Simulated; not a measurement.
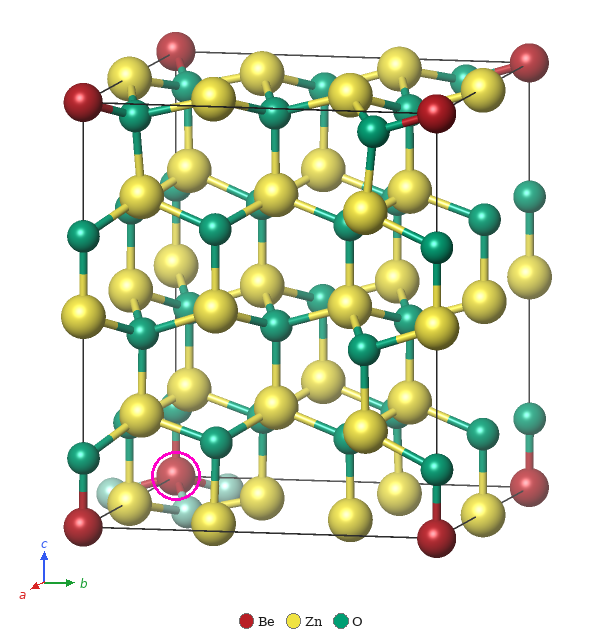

Ball-and-stick drawing of the structure, looking slightly off an axis. Lines trace the edges of the cell (the run's own, in a reduced setting). The neighbours of the ringed atom that lie outside the box are added in fainter colours.

Cell constants: a = 6.499 Å, b = 8.597 Å, c = 10.408 Å, α = 90.00°, β = 90.00°, γ = 100.89°.

The bonds drawn are Be–O up to 2.11 Å, O–Zn up to 2.44 Å (cut-off distances).

The composition is BeZn23O24.

Q: Which atoms are bonded to Zn?

A: Each Zn has four O in a distorted tetrahedral arrangement at about 2.0 to 2.1 Å.

Q: Look at the ringed atom: what is it and what does it bond to?

A: It is the only beryllium atom in the cell, bonded to four O in a tetrahedral arrangement at about 1.7 Å.

Q: Does the bonding give isolated units, chains, sheets or a framework?

A: The bonds build a three-dimensional framework.

The cell started as a measured structure from the Crystallography Open Database, repeated into a supercell with a point defect put in. The atoms were relaxed in a fixed cell with the program, DFT, PBE, plane-wave PAW, scalar-relativistic, frozen cores.

Cost: the run behind this (48 atoms in its input) took 7.7 min of wall time on 4 threads of Intel Xeon Platinum 8259CL (Skylake/Cascade Lake), with a peak memory of 4.9 GiB. Command: `dft run input.yaml --threads 4 --pin off --max-ram 8192MiB --backend cpu --events-out ev --progress --plain --runs-dir out`. The host was shared, so the time is rough. The program was a development build.
